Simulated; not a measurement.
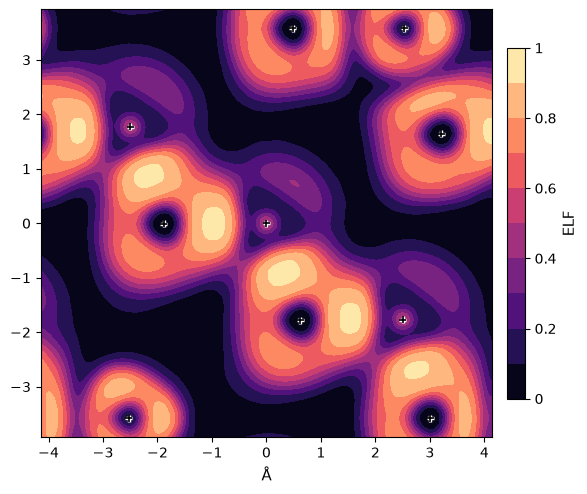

The ELF on a plane through atoms (crosses mark nuclei in the plane).

Method: DFT PBE, scalar-relativistic, plane waves, PAW.

Candidates:
A. TePb, a = 11.38 Å, b = 11.38 Å, c = 11.38 Å, α = 109.47°, β = 109.47°, γ = 109.47°. Space group Fm-3m; a cell that goes back to a database of computed crystals (as listed there, or changed since), not necessarily the ambient phase.
B. NaMg15O16 (cell with a defect), a = 7.37 Å, b = 7.37 Å, c = 7.37 Å, α = 109.47°, β = 109.47°, γ = 109.47°. Spin-polarised.
C. NbSi15C16 (cell with a defect), a = 7.59 Å, b = 7.59 Å, c = 7.59 Å, α = 109.47°, β = 109.47°, γ = 109.47°. Spin-polarised.

> Which candidate gave the map?

Candidate C: NbSi15C16 on the (010) plane of the calculation cell, which holds Nb, Si and C. Si–C (1.88 Å): the ELF peaks at about 0.90 between the atoms. Nb–C (2.05 Å): the ELF peaks at about 0.85 in the valence shell of C, 0.6 Å from its nucleus, and is about 0.45 at the midpoint.

Wall-clock times with 32 atoms in the input: PBE single point, 12 s on 8 threads of Arm Neoverse V1; PBE relaxation (2 runs), 12 to 20 s each on 8 threads of Arm Neoverse V2. Each time covers all that its run computed. The hosts were shared with other jobs. The program was a development build.
